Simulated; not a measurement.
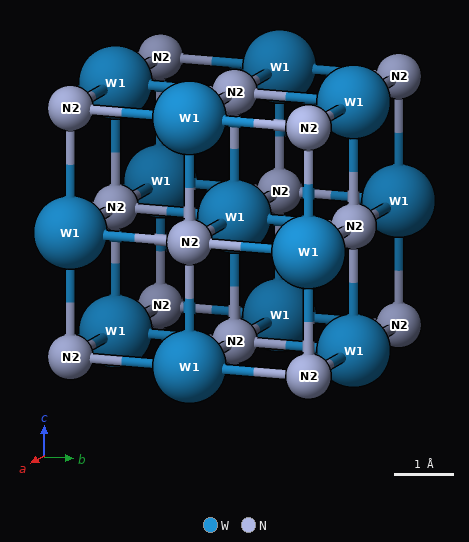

Figure 1. The starting structure (ball-and-stick view of the cell 4 times as large as that of the calculation, set on its symmetry axes, seen slightly off an axis; atoms are numbered from 1 in the order of the input).

Geometry relaxation, with input and output: WN

- system: WN (Fm-3m, 2 atoms in the cell)
- method: DFT PBE, scalar-relativistic, plane waves, PAW, no spin polarisation

The structure derives from an entry of the Crystallography Open Database. It belongs to a series of runs on one base structure; here: the second end member. Figures and captions count atoms from 1; the log counts them from 0 in places.

Log:
```
Engine: dft, x86_64-unknown-linux-gnu
Pseudopotentials: kind: paw
Pseudopotential: W, paw, valence charge 14, recommended cutoff 420 eV (normal), W.paw
Pseudopotential: N, paw, valence charge 5, recommended cutoff 420 eV (normal), N.paw
Functional definition: PBE
  parameter kappa = 0.804
  parameter beta = 0.06672455060314922
  exchange = pbe_x(kappa = kappa, mu = beta*pi^2/3)
  correlation = pbe_c(beta = beta)
Crystal: 2 atoms, lattice volume = 20.600 Å³
Basis set: ecut = 420 eV, 411 PW (Γ), exchange–correlation on 48×48×48 points (8 copies of the dense FFT grid, shifted against one another)
Bands: 14, of which v1, the nominal top of the filled ones, is band 10 counted from 1 (9 counted from 0)
Symmetry: 48 space group operations
Space group: Fm-3m (ITA 225), of the structure as read, at distance tolerance 2.7e-5 Å
k-points: 145 of 4096
Non-local potential: W, projectors of the file, l = 0: 3, l = 1: 2, l = 2: 2, l = 3: 1
Non-local potential: N, projectors of the file, l = 0: 2, l = 1: 2, l = 2: 1
PAW form: soft (Blöchl's): semilocal exchange-correlation on the pseudo side does not see the compensation charge
PAW one-centre angular grid: W, 590 points (default); XC on 64 Gauss nodes
PAW one-centre angular grid: N, 110 points (default); XC on 64 Gauss nodes
Initial density: superposition of atomic densities (neutral atoms: chi_scale 0, normalization atom), corrected by the library's trained network
Initial wavefunctions: pseudopotential atomic-orbital guess
Functional: x = pbe(κ = 0.804, μ = 0.2195149727645171), c = pbe(β = 0.06672455060314922)
SCF iter   1: F=—  HF=-10768.170856 eV  |F-HF|=—  |Δ(HF+E_count)|=         —  Δρ=3.11e-3  dr2=5.55e-4  ethr=1.77e-3  ⟨swp⟩=5.0  Hψ=9344  notcnv=0
preconditioner: auto → none  [metal: Δε(μ)=0.010 eV  Ē_g=11.210 eV  σ=0.100 eV  W_gap=0.05  n_scr=8 (ndim 8)  ℏωp=27.1 eV  f_vac=0.000  D(μ)=1.29/eV (n_scr^D=14)  sad-step TF]
SCF iter   2: F=—  HF=-10768.171797 eV  |F-HF|=—  |Δ(HF+E_count)|=   9.41e-4  Δρ=1.81e-3  dr2=2.06e-4  ethr=2.92e-6  ⟨swp⟩=2.2  Hψ=4150  notcnv=0
SCF iter   3: F=—  HF=-10768.172068 eV  |F-HF|=—  |Δ(HF+E_count)|=   2.71e-4  Δρ=2.12e-4  dr2=5.90e-6  ethr=1.08e-6  ⟨swp⟩=2.1  Hψ=2688  notcnv=0
SCF iter   4: F=—  HF=-10768.172067 eV  |F-HF|=—  |Δ(HF+E_count)|=   1.18e-6  Δρ=5.39e-5  dr2=1.10e-7  ethr=3.10e-8  ⟨swp⟩=2.0  Hψ=3286  notcnv=0
iter 5 did not close the SCF: its close was put off for the readings that it lacked (scf_convergence_deferred on its scf_iter line)
SCF iter   5: F=-10768.172067 eV  HF=-10768.172067 eV  |F-HF|=3.13e-9  |Δ(HF+E_count)|=   2.32e-7  Δρ=7.07e-6  dr2=3.16e-9  ethr=5.81e-10  ⟨swp⟩=2.2  Hψ=2779  notcnv=0
SCF iter   6: F=-10768.172067 eV  HF=-10768.172067 eV  |F-HF|=5.80e-10  |Δ(HF+E_count)|=   4.05e-9  Δρ=2.46e-6  dr2=7.43e-10  ethr=1.66e-11  ⟨swp⟩=6.0  Hψ=11114  notcnv=0
SCF 1 converged in 6 iterations: F = -10768.172067 eV  dr2 = 7.43e-10
  greatest PAW one-centre occupation: 0.999 electrons in one spin orbital (limit 2), on the W atom at site 0 (counted from 0), in its partial waves of l = 0
relax step   1: F+E_penalty+E_count = -10768.17206712 eV  Δ(F+E_penalty+E_count) = +0.000e0 eV  max|allowed force component| = 1.666e-29 eV/Å  Δτ_max = 0.0000 Å  P = +0.174 GPa  Ω = 20.600 Å³  (6 SCF iters, dr2 threshold 1.00e-7 eV, accepted)
Crystal: 2 atoms, lattice volume = 20.613 Å³
Initial density: handed on by an earlier stage of this run
Initial wavefunctions: those handed on with the density
iter 1 solved again at ethr=1.98e-8 eV; its pass at ethr=3.10e-3 eV (dr2=3.77e-6 eV) is discarded
SCF iter   1: F=—  HF=-10768.172031 eV  |F-HF|=—  |Δ(HF+E_count)|=         —  Δρ=1.29e-4  dr2=3.65e-6  ethr=1.98e-8  ⟨swp⟩=2.0  Hψ=10545  notcnv=0
preconditioner: auto → none  [metal: Δε(μ)=0.016 eV  Ē_g=11.205 eV  σ=0.100 eV  W_gap=0.09  n_scr=8 (ndim 8)  ℏωp=27.1 eV  f_vac=0.000  D(μ)=1.30/eV (n_scr^D=14)]
SCF iter   2: F=—  HF=-10768.172029 eV  |F-HF|=—  |Δ(HF+E_count)|=   1.83e-6  Δρ=4.71e-5  dr2=5.65e-7  ethr=1.92e-8  ⟨swp⟩=1.3  Hψ=2192  notcnv=0
iter 3 did not close the SCF: its close was put off for the readings that it lacked (scf_convergence_deferred on its scf_iter line)
SCF iter   3: F=-10768.172029 eV  HF=-10768.172029 eV  |F-HF|=2.18e-9  |Δ(HF+E_count)|=   1.27e-7  Δρ=5.84e-6  dr2=4.94e-9  ethr=2.97e-9  ⟨swp⟩=1.9  Hψ=2496  notcnv=0
iter 4 did not close the SCF: its close was put off for the readings that it lacked (scf_convergence_deferred on its scf_iter line)
SCF iter   4: F=-10768.172029 eV  HF=-10768.172029 eV  |F-HF|=2.00e-11  |Δ(HF+E_count)|=  2.46e-10  Δρ=1.02e-6  dr2=1.13e-10  ethr=2.60e-11  ⟨swp⟩=2.3  Hψ=2881  notcnv=0
iter 5 did not close the SCF: its close was put off for the readings that it lacked (scf_convergence_deferred on its scf_iter line)
SCF iter   5: F=-10768.172029 eV  HF=-10768.172029 eV  |F-HF|=1.09e-11  |Δ(HF+E_count)|=  1.27e-11  Δρ=9.98e-8  dr2=5.32e-13  ethr=1.00e-12  ⟨swp⟩=2.1  Hψ=2784  notcnv=0
SCF iter   6: F=-10768.172029 eV  HF=-10768.172029 eV  |F-HF|=0.00e0  |Δ(HF+E_count)|=  7.28e-12  Δρ=1.05e-8  dr2=1.13e-14  ethr=1.00e-12  ⟨swp⟩=3.8  Hψ=7740  notcnv=0
SCF 2 converged in 6 iterations: F = -10768.172029 eV  dr2 = 1.13e-14
relax step   2: F+E_penalty+E_count = -10768.17202928 eV  Δ(F+E_penalty+E_count) = +3.784e-5 eV  max|allowed force component| = 1.427e-29 eV/Å  Δτ_max = 0.0000 Å  P = -0.055 GPa  Ω = 20.613 Å³  energy of the carried Pulay correction = -4.272e-5 eV  (6 SCF iters, accepted)
Crystal: 2 atoms, lattice volume = 20.610 Å³
iter 1 solved again at ethr=1.16e-9 eV; its pass at ethr=3.10e-3 eV (dr2=2.20e-7 eV) is discarded
SCF iter   1: F=—  HF=-10768.172041 eV  |F-HF|=—  |Δ(HF+E_count)|=         —  Δρ=3.11e-5  dr2=2.13e-7  ethr=1.16e-9  ⟨swp⟩=2.0  Hψ=10540  notcnv=0
preconditioner: auto → none  [metal: Δε(μ)=0.017 eV  Ē_g=11.207 eV  σ=0.100 eV  W_gap=0.10  n_scr=8 (ndim 8)  ℏωp=27.1 eV  f_vac=0.000  D(μ)=1.30/eV (n_scr^D=14)]
SCF iter   2: F=—  HF=-10768.172040 eV  |F-HF|=—  |Δ(HF+E_count)|=   1.15e-6  Δρ=1.12e-5  dr2=3.20e-8  ethr=1.12e-9  ⟨swp⟩=1.3  Hψ=2204  notcnv=0
iter 3 did not close the SCF: its close was put off for the readings that it lacked (scf_convergence_deferred on its scf_iter line)
SCF iter   3: F=-10768.172040 eV  HF=-10768.172040 eV  |F-HF|=1.64e-10  |Δ(HF+E_count)|=   7.23e-9  Δρ=1.46e-6  dr2=3.32e-10  ethr=1.69e-10  ⟨swp⟩=1.9  Hψ=2488  notcnv=0
iter 4 did not close the SCF: its close was put off for the readings that it lacked (scf_convergence_deferred on its scf_iter line)
SCF iter   4: F=-10768.172040 eV  HF=-10768.172040 eV  |F-HF|=7.28e-12  |Δ(HF+E_count)|=  3.27e-11  Δρ=2.43e-7  dr2=5.71e-12  ethr=1.75e-12  ⟨swp⟩=2.3  Hψ=2732  notcnv=0
iter 5 did not close the SCF: its close was put off for the readings that it lacked (scf_convergence_deferred on its scf_iter line)
SCF iter   5: F=-10768.172040 eV  HF=-10768.172040 eV  |F-HF|=3.64e-12  |Δ(HF+E_count)|=  9.09e-12  Δρ=2.37e-8  dr2=3.30e-14  ethr=1.00e-12  ⟨swp⟩=1.0  Hψ=2030  notcnv=0
iter 6 did not close the SCF: its close was put off for the readings that it lacked (scf_convergence_deferred on its scf_iter line)
SCF iter   6: F=-10768.172040 eV  HF=-10768.172040 eV  |F-HF|=1.82e-12  |Δ(HF+E_count)|=  5.46e-12  Δρ=4.10e-9  dr2=1.70e-15  ethr=1.00e-12  ⟨swp⟩=1.0  Hψ=2030  notcnv=0
SCF iter   7: F=-10768.172040 eV  HF=-10768.172040 eV  |F-HF|=3.64e-12  |Δ(HF+E_count)|=  3.64e-12  Δρ=8.96e-10  dr2=1.72e-16  ethr=1.00e-12  ⟨swp⟩=2.8  Hψ=6300  notcnv=0
SCF 3 converged in 7 iterations: F = -10768.172040 eV  dr2 = 1.72e-16
relax step   3: F+E_penalty+E_count = -10768.17204010 eV  Δ(F+E_penalty+E_count) = -1.082e-5 eV  max|allowed force component| = 1.091e-29 eV/Å  Δτ_max = 0.0000 Å  P = -0.000 GPa  Ω = 20.610 Å³  energy of the carried Pulay correction = -3.245e-5 eV  (7 SCF iters, accepted)
Initial wavefunctions: pseudopotential atomic-orbital guess (no wavefunctions were taken with the density)
iter 1 solved again at ethr=1.71e-8 eV; its pass at ethr=3.10e-3 eV (dr2=3.24e-6 eV) is discarded
SCF iter   1: F=—  HF=-10768.172093 eV  |F-HF|=—  |Δ(HF+E_count)|=         —  Δρ=4.83e-6  dr2=7.22e-10  ethr=1.71e-8  ⟨swp⟩=3.4  Hψ=15764  notcnv=0
preconditioner: auto → none  [metal: Δε(μ)=0.017 eV  Ē_g=11.207 eV  σ=0.100 eV  W_gap=0.09  n_scr=8 (ndim 8)  ℏωp=27.1 eV  f_vac=0.000  D(μ)=1.30/eV (n_scr^D=14)]
SCF iter   2: F=—  HF=-10768.172092 eV  |F-HF|=—  |Δ(HF+E_count)|=   9.40e-7  Δρ=2.31e-6  dr2=1.54e-10  ethr=3.80e-12  ⟨swp⟩=2.8  Hψ=3960  notcnv=0
iter 3 did not close the SCF: its close was put off for the readings that it lacked (scf_convergence_deferred on its scf_iter line)
SCF iter   3: F=-10768.172092 eV  HF=-10768.172092 eV  |F-HF|=5.46e-12  |Δ(HF+E_count)|=  2.87e-10  Δρ=3.26e-7  dr2=1.28e-11  ethr=1.00e-12  ⟨swp⟩=2.0  Hψ=2819  notcnv=0
iter 4 did not close the SCF: its close was put off for the readings that it lacked (scf_convergence_deferred on its scf_iter line)
SCF iter   4: F=-10768.172092 eV  HF=-10768.172092 eV  |F-HF|=3.64e-12  |Δ(HF+E_count)|=  1.82e-12  Δρ=1.09e-7  dr2=8.83e-13  ethr=1.00e-12  ⟨swp⟩=1.0  Hψ=2030  notcnv=0
iter 5 did not close the SCF: its close was put off for the readings that it lacked (scf_convergence_deferred on its scf_iter line)
SCF iter   5: F=-10768.172092 eV  HF=-10768.172092 eV  |F-HF|=5.46e-12  |Δ(HF+E_count)|=  1.82e-12  Δρ=1.10e-8  dr2=2.20e-14  ethr=1.00e-12  ⟨swp⟩=1.0  Hψ=2030  notcnv=0
iter 6 did not close the SCF: its close was put off for the readings that it lacked (scf_convergence_deferred on its scf_iter line)
SCF iter   6: F=-10768.172092 eV  HF=-10768.172092 eV  |F-HF|=3.64e-12  |Δ(HF+E_count)|=  1.82e-12  Δρ=4.03e-9  dr2=1.43e-15  ethr=1.00e-12  ⟨swp⟩=1.0  Hψ=2030  notcnv=0
SCF iter   7: F=-10768.172092 eV  HF=-10768.172092 eV  |F-HF|=9.09e-12  |Δ(HF+E_count)|=  5.46e-12  Δρ=3.27e-10  dr2=8.97e-18  ethr=1.00e-12  ⟨swp⟩=2.1  Hψ=5513  notcnv=0
SCF 4 converged in 7 iterations: F = -10768.172092 eV  dr2 = 8.97e-18
relax step   4: F+E_penalty+E_count = -10768.17209238 eV  Δ(F+E_penalty+E_count) = -5.228e-5 eV  max|allowed force component| = 5.818e-30 eV/Å  Δτ_max = 0.0000 Å  P = +0.002 GPa  Ω = 20.610 Å³  stress off target by 2.28e-3 GPa  SCF on the basis re-selected at this cell (its energy is not comparable with the rows above)  (7 SCF iters)
```

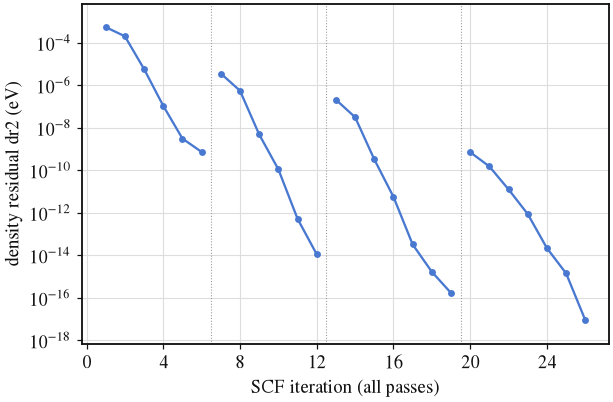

Figure 2. Convergence of the self-consistent field: density residual dr2 against the SCF iteration. The dotted lines part the SCF passes of the relaxation: geometry steps, rejected trials and re-solves on a re-selected basis. The passes take 6, 6, 7 and 7 iterations.

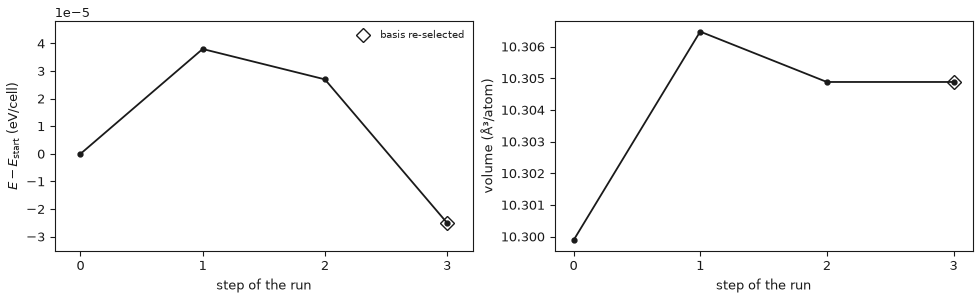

Figure 3. Progress of the relaxation, step by step (the first geometry is step 0 here and step 1 in the log). After 2 geometry steps the energy has risen by next to nothing (0.0 meV per cell of the calculation). All forces vanish by symmetry, so only the cell relaxes. Pressure: 0.17 GPa at the start and 0.00 GPa at the end. No atom moves by more than 0.005 Å. The lattice vectors keep their values. The space group stays Fm-3m (No. 225). A last SCF at the same geometry on a re-selected plane-wave basis shifts the energy by −0.1 meV per cell of the calculation.

```
basis re-selected at this cell: Δ(F+E_penalty+E_count) = -5.228e-5 eV, ΔP = +0.002 GPa vs the last step (what re-selecting the basis moved, of the pressure what is left beyond the Pulay correction that the steps carried, after the strain that the cell walked since its last selection, with what the two solves' SCF thresholds leave and, on support functions, any second-order correction that the steps lacked; it is no measure of the basis error at this ecutwfc). This SCF's stress stands 2.28e-3 GPa from its target on what of the cell is left free (relax.cell.stress_tol is 5.00e-2 GPa) and its largest allowed force component is 5.82e-30 eV/Å (relax.f_tol is 5.00e-3 eV/Å): within both
SCF converged after 7 iterations
Free energy (F): -10768.172092 eV
Harris-Foulkes:  -10768.172092 eV  (|F-HF|=9.09e-12)
Internal energy: -10768.165598 eV  (E = F + TS)
E sigma→0 (E₀):  -10768.168845 eV
Entropy (-TS):   -0.006495 eV (-3.247 meV/atom)
Fermi energy:    22.760306 eV
--- Per-component energies (eV) ---
  E_band       = -44.401312
  E_kinetic    = 584.980465
  E_local      = -691.518910  (includes V_loc(G=0)·N_el)
  E_nonlocal   = 46.407369
  E_hartree    = 238.129265
  E_xc         = -327.503320
  E_vxc        = -315.958537  (∫ρ·V_xc dr)
  E_paw        = -8690.064908  (= ΣΔE_a)
  E_vpaw       = -144.570295  (= ΣTr[D̂ρ^β])
  E_aug_tail   = 0.000065  (compensation charges beyond the density's cutoff)
  E_ewald      = -1928.595624
  E_smearing   = -0.006495  (= −TS)
  E_closure    = -0.000000  (closes the sum)
  Σ components = -10768.172092   (vs F -10768.172092, Δ=0.00e0)
--- Forces (eV/Å), atoms counted from 1 ---
  atom   1  W      0.00000000    -0.00000000     0.00000000
  atom   2  N     -0.00000000     0.00000000    -0.00000000
  max |Σ_I F_I| component: 1.15e-29 eV/Å
--- Stress (GPa, compression-positive) ---
        0.002279      -0.000000      -0.000000
       -0.000000       0.002279       0.000000
       -0.000000      -0.000000       0.002279
  P = ⅓ Tr σ = 0.0023 GPa (0.023 kbar)
--- Band table (eV; the first three rows and the last of 145) ---
  k-point 0: bands = ["-52.9106", "-16.9402", "-16.9402", "-16.9402", "3.4452", "18.7083", "18.7083", "18.7083", "19.6630", "19.6630", "19.6630", "21.5838", "21.5838", "24.1562"]
  k-point 1: bands = ["-52.9090", "-16.9667", "-16.9428", "-16.9428", "3.5365", "18.0789", "18.2609", "18.2609", "19.8400", "19.8400", "20.0124", "22.0547", "22.0547", "24.4510"]
  k-point 2: bands = ["-52.9044", "-17.0414", "-16.9503", "-16.9503", "3.8018", "16.9794", "17.4542", "17.4542", "20.1857", "20.1857", "20.4214", "23.1053", "23.1053", "25.1993"]
  k-point 144: bands = ["-52.8548", "-17.3409", "-17.3409", "-17.1803", "5.4512", "14.7975", "15.3867", "15.3867", "21.8113", "21.8113", "24.7949", "25.5835", "25.9884", "32.1028"]
--- Relaxed structure (3 steps of the walk, 3 accepted, 1 SCFs on fresh bases) ---
  F+E_penalty+E_count = -10768.17209238 eV   max|allowed force component| = 5.818e-30 eV/Å   (the final SCF, on the basis selected at the relaxed cell)
  cell:  # Å, volume = 20.6098 Å³
    - [-3.630452573438108e-34, 2.1761110834144635, 2.1761110834144635]
    - [2.1761110834144635, 8.598440305511307e-34, 2.1761110834144635]
    - [2.1761110834144635, 2.1761110834144635, 9.553822561679231e-34]
  atoms:
    - { symbol: W, position: [0.5, 0.5, 0.5] }
    - { symbol: N, position: [-2.2511195050837725e-38, 1.890940384121883e-38, 2.2511195052777004e-38] }
```

Trajectory as extended XYZ (Å, eV, eV/Å), 4 frames, from step=1 to step=4:
```
2
Lattice="0.0000 2.1758 2.1758 2.1758 0.0000 2.1758 2.1758 2.1758 0.0000" Properties=species:S:1:pos:R:3:forces:R:3 step=1 energy=-10768.17207 pressure_GPa=0.17
W     2.1758    2.1758    2.1758    0.0000   0.0000   0.0000
N     0.0000    0.0000    0.0000    0.0000   0.0000   0.0000
2
Lattice="0.0000 2.1762 2.1762 2.1762 0.0000 2.1762 2.1762 2.1762 0.0000" Properties=species:S:1:pos:R:3:forces:R:3 step=2 energy=-10768.17203 pressure_GPa=-0.06
W     2.1762    2.1762    2.1762    0.0000   0.0000   0.0000
N     0.0000    0.0000    0.0000    0.0000   0.0000   0.0000
2
Lattice="0.0000 2.1761 2.1761 2.1761 0.0000 2.1761 2.1761 2.1761 0.0000" Properties=species:S:1:pos:R:3:forces:R:3 step=3 energy=-10768.17204 pressure_GPa=-0.00
W     2.1761    2.1761    2.1761    0.0000   0.0000   0.0000
N     0.0000    0.0000    0.0000    0.0000   0.0000   0.0000
2
Lattice="0.0000 2.1761 2.1761 2.1761 0.0000 2.1761 2.1761 2.1761 0.0000" Properties=species:S:1:pos:R:3:forces:R:3 step=4 energy=-10768.17209 pressure_GPa=0.00
W     2.1761    2.1761    2.1761    0.0000   0.0000   0.0000
N     0.0000    0.0000    0.0000    0.0000   0.0000   0.0000
```

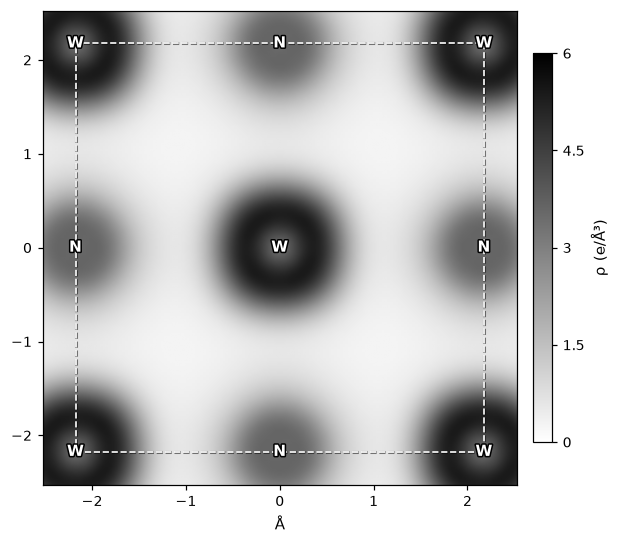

Figure 4. Valence electron density on the (100) plane of the conventional cell. The section cuts through W and N sites. W–N (2.18 Å): the density is about 0.59 e/Å³ at the midpoint. Away from the nuclei the density in this plane falls to 0.26 e/Å³ at its lowest. The plotted fields are those of the smooth pseudo-waves, so they aren't physical inside the PAW spheres.

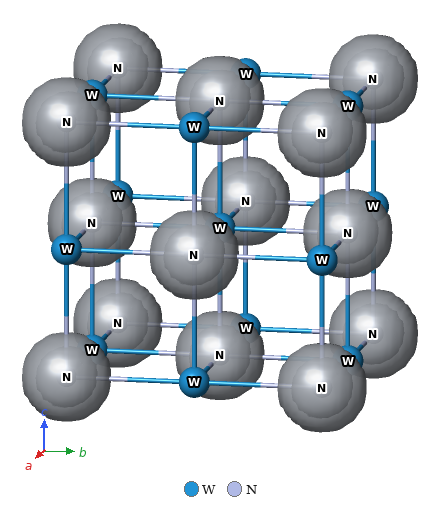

Figure 5. Isosurface of the electron localisation function at 0.75 (grey), seen slightly off an axis. Core shells and regions of very low density are left out. Sticks mark near contacts. The outline is the cell set on symmetry axes. Along the contacts the grid gives the following. W–N (2.18 Å): the ELF is about 0.15 at the midpoint (no shared pair; the contact is polar).

The run was set up as follows.

Input:
```yaml
crystal:
  lattice:
    - [0.0, 2.1757588237, 2.1757588237]
    - [2.1757588237, 0.0, 2.1757588237]
    - [2.1757588237, 2.1757588237, 0.0]
  atoms:
    - { symbol: W, position: [0.5, 0.5, 0.5] }
    - { symbol: "N", position: [0.0, 0.0, 0.0] }
basis:
  ecutwfc: 420
kpoints:
  mp_grid: { grid: [16, 16, 16] }
hamiltonian:
  xc: pbe
scf:
  occupations: { method: gaussian, width: 0.1 }
output:
  forces: true
  stress: true
  eigenvalues: true
  write_density: true
  write_potential: true
  elf: true
  volumetric_format: npy
relax:
  adjacent_minimum: "off"
  f_tol: 0.005
  max_steps: 80
  cell: { stress_tol: 0.05 }
```

Launch command:
```bash
dft run input.yaml --threads 2 --pin off --max-ram 5120MiB --backend cpu --events-out ev --progress --plain --runs-dir out
```

Summary:

```json
{"quantity": "outcome", "value": "converged"}
{"quantity": "space group (tolerance 0.01 Å)", "value": "Fm-3m (225)"}
{"quantity": "electrons treated", "value": "19"}
{"quantity": "free energy", "value": "−10768.1721 eV"}
{"quantity": "Fermi energy", "value": "22.760 eV"}
{"quantity": "gap on the k-point mesh", "value": "none (metallic)"}
{"quantity": "pressure", "value": "0.00 GPa"}
{"quantity": "final volume", "value": "20.61 Å³"}
{"quantity": "largest force (length of the vector) at the end", "value": "under 0.001 eV/Å"}
{"quantity": "final cell", "value": "a = 3.077 Å, b = 3.077 Å, c = 3.077 Å, α = 60.00°, β = 60.00°, γ = 60.00°"}
{"quantity": "hardware", "value": "2 threads of Intel Xeon (Granite Rapids), 192 GiB of memory available, shared host"}
{"quantity": "wall time", "value": "3.2 s (CPU time 5.9 s)"}
{"quantity": "peak memory", "value": "0.41 GiB"}
```

Remarks:

Spin–orbit coupling is left out, which matters for W. The cell holds an odd number of electrons but the run has no spin polarisation.
